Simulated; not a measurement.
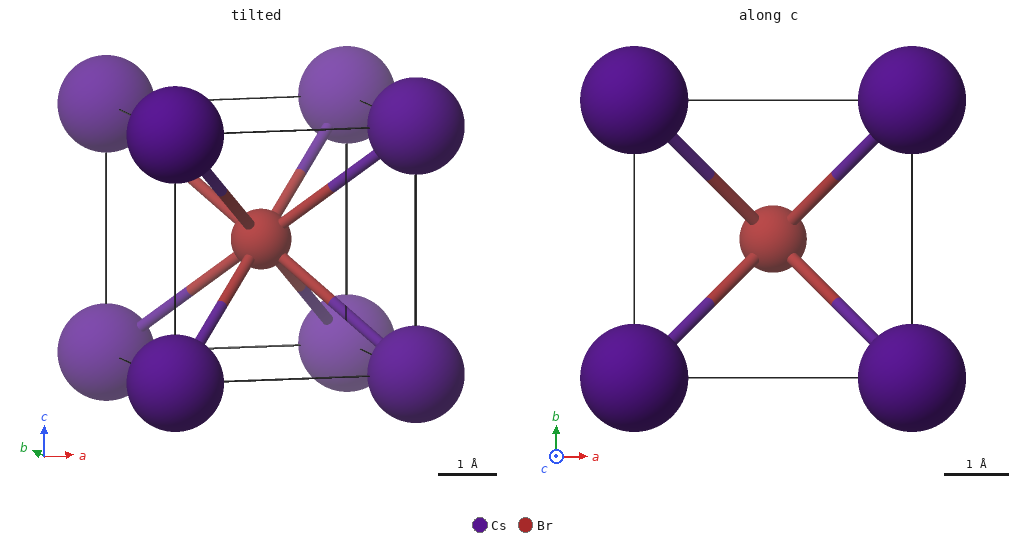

Crystal structure, ball-and-stick style, seen slightly off an axis and along the c axis. The frame is the conventional unit cell; atoms at its boundary are shown with their periodic copies. Cell: a = 4.39 Å, b = 4.39 Å, c = 4.39 Å, α = 90.00°, β = 90.00°, γ = 90.00°.

Provenance: a structure as deposited in the Crystallography Open Database. Earlier steps of the study may have refined or changed the cell and positions. A calculation with the program used it as input.

Question: Describe the crystal.

Answer: Its composition is CsBr. Space group: Pm-3m (No. 221). Lattice: primitive cubic. Prototype: caesium chloride (CsCl, B2) type. Cell content: 1 Cs, 1 Br, that is 1 formula unit. Cs is linked to eight Br in a cubic arrangement at about 3.8 Å. Each Br has eight Cs in a cubic arrangement at about 3.8 Å. The bonds build a three-dimensional framework.

Level of theory and settings: unnamed code, DFT r2SCAN, scalar-relativistic, plane waves, PAW, E_cut = 500 eV, a 6×6×6 k-point grid, Gaussian smearing of 0.02 eV, no spin polarisation.

Question: Does it come out as a metal, or with a gap?

Answer: An insulator at this level, with a gap of 5.00 eV, indirect.

Question: Give the Bader charge of each element.

Answer: Cs +0.84 e; Br -0.84 e.

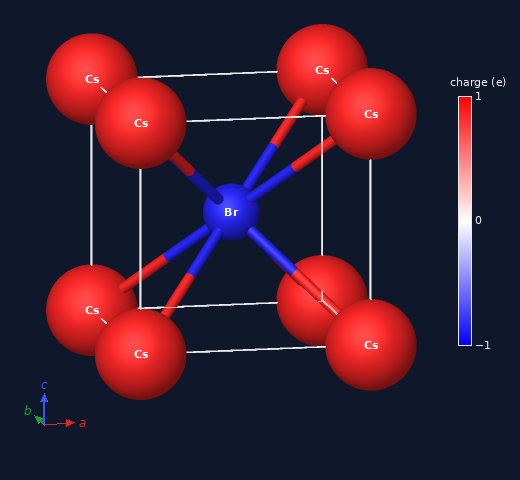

The atoms coloured by those charges. The run's cell of 2 atoms is drawn.

Question: Has the structure come to rest?

Answer: No. All forces vanish to within 0.01 eV/Å. The pressure is -0.6 GPa, so the cell would contract.

The r2SCAN single point behind this (2 atoms in its input) needed 16 s (wall time) on one thread of Intel Xeon Platinum 8488C (Sapphire Rapids), with a peak memory of 0.64 GiB. Launch command: `dft run input.yaml --threads 1 --pin off --max-ram 2560MiB --backend cpu --events-out ev --progress --plain --runs-dir out`. The host was shared, so the time is rough. The program was a development build.
